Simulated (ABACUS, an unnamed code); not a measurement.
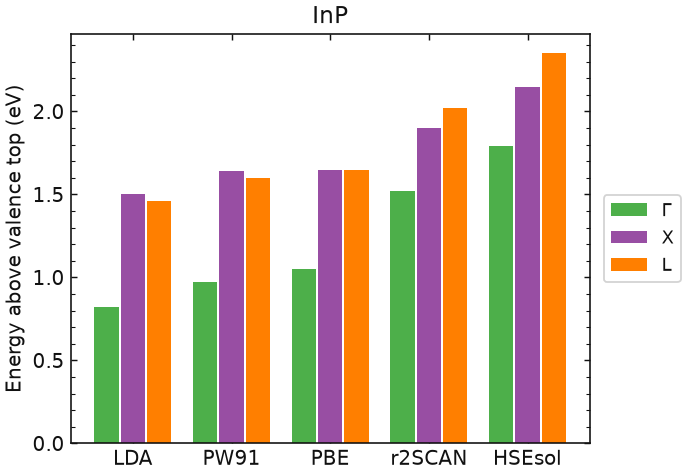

Lowest conduction level at each named k point, counted from the valence-band top at Γ, by several methods on one cell of zincblende InP, space group F-43m, 2 atoms in the primitive cell, volume scaled by a factor 0.94; cubic a = 5.741 Å. All runs are without spin-orbit coupling and carry no moments. The cell is at 9 GPa in PBE.

| method | program | Γ (eV) | X (eV) | L (eV) |
| --- | --- | --- | --- | --- |
| LDA | unnamed code | 0.82 | 1.50 | 1.46 |
| PW91 | ABACUS | 0.97 | 1.64 | 1.60 |
| PBE | unnamed code | 1.05 | 1.65 | 1.65 |
| r2SCAN | unnamed code | 1.52 | 1.90 | 2.02 |
| HSEsol | unnamed code | 1.79 | 2.15 | 2.35 |

> What does B3LYP give? It was run as: B3LYP, unnamed-code PAW, 4×4×4 k mesh, 420 eV cutoff, Fermi-Dirac smearing of 0.05 eV (unnamed code).

Exact exchange opens the gap over the semilocal values shown, the highest of which is 1.52 eV (r2SCAN) at Γ. B3LYP gives 2.17 eV at Γ, 2.82 eV at X and 2.81 eV at L, which is +1.12 eV from PBE at Γ.

> Does B3LYP shift these levels rigidly from PBE?

The shifts are +1.12 eV at Γ, +1.17 eV at X and +1.16 eV at L, and at points that aren't plotted +1.30 eV (W): over the named points that both runs hold, a spread of 0.18 eV on a mean of 1.19 eV, so one shift describes them only roughly.

> How do the methods rank at Γ?

From low to high: LDA 0.82, PW91 0.97, PBE 1.05, r2SCAN 1.52, HSEsol 1.79, B3LYP 2.17 eV. Too close to rank are PW91 against PBE (different programs, potentials, meshes and cutoffs).

Settings. LDA: unnamed-code PAW, 8×8×8 k mesh, 420 eV cutoff, Fermi-Dirac smearing of 0.05 eV (unnamed code). PW91: GBRV ultrasoft 1.5 PBE, 6×6×6 k mesh, 544 eV cutoff, Fermi-Dirac smearing of 0.05 eV (ABACUS 3.10.1). PBE: unnamed-code PAW, 8×8×8 k mesh, 420 eV cutoff, Fermi-Dirac smearing of 0.05 eV (unnamed code). r2SCAN: unnamed-code PAW, 8×8×8 k mesh, 500 eV cutoff, Fermi-Dirac smearing of 0.05 eV (unnamed code). HSEsol: unnamed-code PAW, 4×4×4 k mesh, 420 eV cutoff, Fermi-Dirac smearing of 0.05 eV (unnamed code).

These are six of the 34 methods that were run on this cell. Runs that lie over 0.07 eV from the median of the programs for their method weren't drawn. The runs come from different programs and meshes, which adds differences of its own. Spin-orbit coupling is left out, which matters for In. LDA, r2SCAN, HSEsol and B3LYP: the PAW data sets were made with another functional. LDA, GGA and most meta-GGA functionals understate gaps. HSEsol and B3LYP: the k mesh is coarse, so the values aren't converged, least of all with exact exchange. PW91: the potentials were made for another functional.

Run times (inputs of 2 atoms): PBE single point in the unnamed code, 1.4 s on one thread; r2SCAN single point in the unnamed code, 2.9 s on one thread; HSEsol single point in the unnamed code, 8.9 s on 2 threads; B3LYP single point in the unnamed code, 9.8 s on 2 threads. The times give a sense of scale, and aren't a controlled comparison. The hosts were shared, so the times are rough. The unnamed code was a development build.
